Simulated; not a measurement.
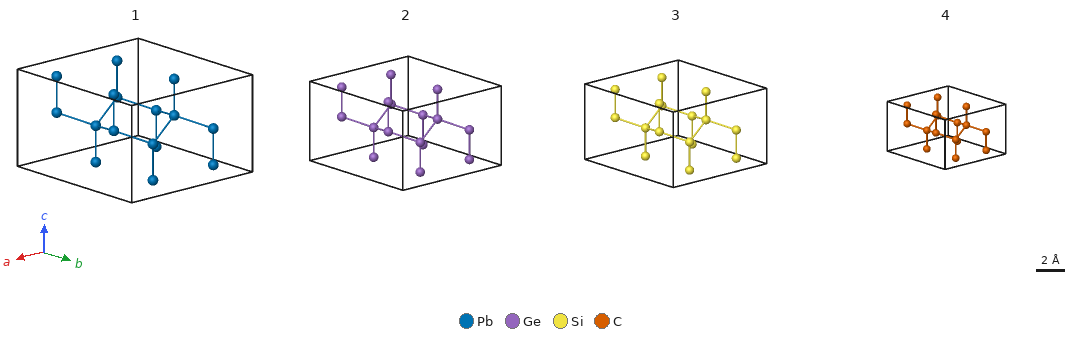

One structure type (space group P6_3/mmc for the parent) with different elements on its sites, each relaxed in cell and atoms to zero pressure (within 0.1 GPa). The picture is a ball-and-stick view of the cell of the calculation, repeated to show the pattern, seen from a free direction.

The calculation used an electronic-structure code, DFT PBE, scalar-relativistic, plane waves, PAW. Settings: plane-wave cutoff 420 eV; k-point mesh 12 × 12 × 6; occupations gaussian; no spin polarisation. Smearing widths differ between the runs.

Give the formulas, and rank the crystals by volume per atom, smallest first.

Answer. 4 = C (5.7 Å³), 3 = Si (20.4 Å³), 2 = Ge (23.9 Å³), 1 = Pb (44.0 Å³).

Cost: 4 of the runs behind this (PBE cell relaxation; inputs of 4 atoms) took 2.4 to 55 s of wall time each, on one thread of Intel Xeon 6975P-C (Granite Rapids). The hosts were shared with other jobs. The program was a development build.
